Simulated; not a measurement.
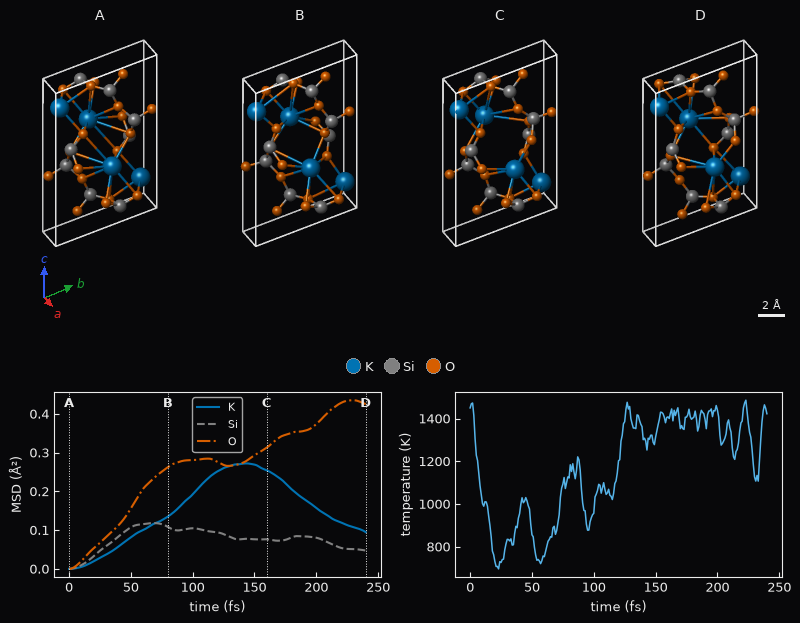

A Born-Oppenheimer molecular dynamics run of a 30-atom cell of K2Si4O9 (set up in P-1), 240 fs long. Frames (A at 0 fs, B at 80 fs, C at 160 fs, D at 240 fs) and the history of the run. A ball-and-stick model of the simulation cell, seen slightly off an axis. Atoms that leave the cell re-enter on the other side. Bonds to atoms that aren't drawn are left out.

Level of theory: DFT PBEsol, scalar-relativistic, plane waves, PAW. Set-up: plane-wave cutoff 420 eV; k-point mesh 2 × 1 × 1; Fermi-Dirac smearing 0.05 eV; low-accuracy preset; Langevin thermostat (NVT); set temperature 1500 K; time step 1 fs; friction 0.005 per fs.

What happens in this trajectory?

Answer. Over the second half the temperature averages 1362 K (spread ±81 K). The potential energy still changes at the end, so equilibrium isn't shown. The potential energy in the second half lies on average 150 meV per atom above the first frame. Root-mean-square distances from the starting positions over the second half, with the common drift of all atoms taken out: O 0.59 Å, K 0.44 Å, Si 0.27 Å. Against the typical shortest distance between atoms in the first frame, about 1.6 Å these are large excursions, but over 240 fs one can't yet tell strong vibration from the start of diffusion. 2 of the 30 free atoms end more than three quarters of that spacing from the start.

Limits of the set-up: the program's low-accuracy preset was used.

The run took 12 min on 1 thread of AMD EPYC 9R14 (Zen 4), on a shared host, peak memory 0.83 GiB.
